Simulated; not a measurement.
System: La₂O₃, space group P-62m, 5 atoms in the cell.

Space group P-62m (No. 189). a = 6.267 Å, b = 6.267 Å, c = 3.300 Å, α = 90.00°, β = 90.00°, γ = 120.00°
```json
{"atom": "La", "site": "2d", "symmetry": "-6..", "x": "0.6667", "y": "0.3333", "z": "0.5000"}
{"atom": "O", "site": "3f", "symmetry": "m2m", "x": "0.5080", "y": "0.0000", "z": "0.0000"}
```

Computed with an electronic-structure code: r2SCAN, all-electron LAPW, no spin polarisation, no spin-orbit coupling, 5×5×8 k mesh.

What will the band structure look like? The path is Γ–M–K–Γ–A–L–H–A.

The bands leave a gap. The gap along this path is 1.85 eV and indirect, from the valence-band top at A to the conduction-band bottom at Γ; the smallest direct gap is 2.40 eV, at Γ. The top valence level at A is a single band, not degenerate (spin aside). The top valence band spans 1.0 eV and the lowest conduction band 3.0 eV. The direct gaps are 5.29 eV at L, 4.70 eV at A and 4.67 eV at K.

Spin-orbit coupling is left out, which matters for La. Semilocal functionals put the empty 4f levels of La too low. LDA, GGA and most meta-GGA functionals understate gaps. The usual form of La2O3 is the A type (P-3m1).

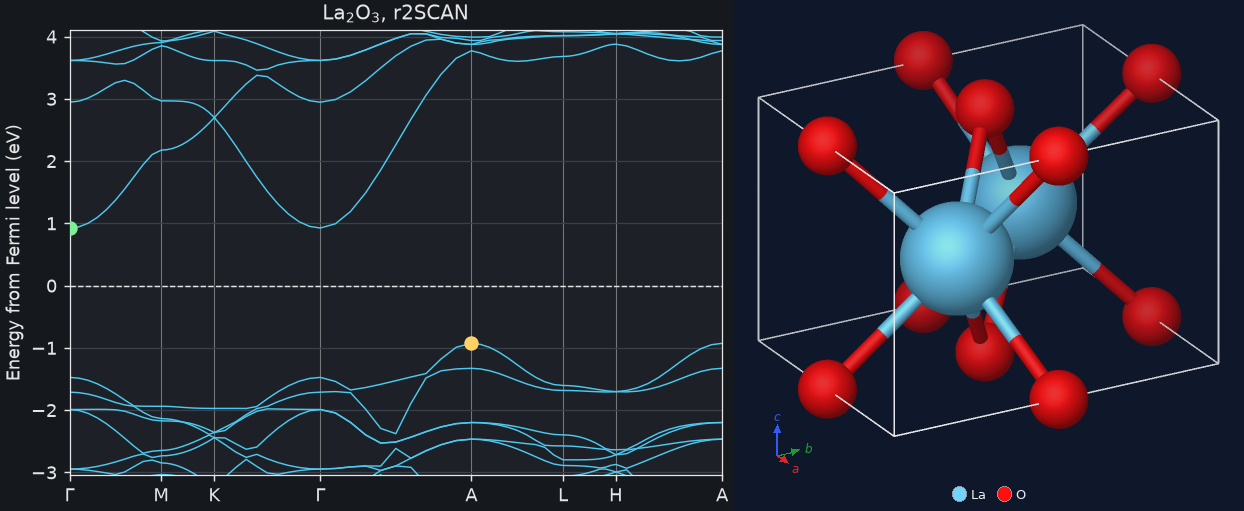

Band structure, beside the structure. Energies are counted from the Fermi level. The path runs straight from each named point to the next.

Timing: the r2SCAN band structure behind this (5 atoms in its input) took 29 s of wall time on 4 threads of Intel Xeon Platinum 8375C (Ice Lake), with a peak memory of 0.61 GiB. Launch command: `dft run input.yaml --threads 4 --pin off --max-ram 14336MiB --backend cpu --events-out ev --progress --plain --runs-dir out`. The host was shared with other jobs. The program was a development build.
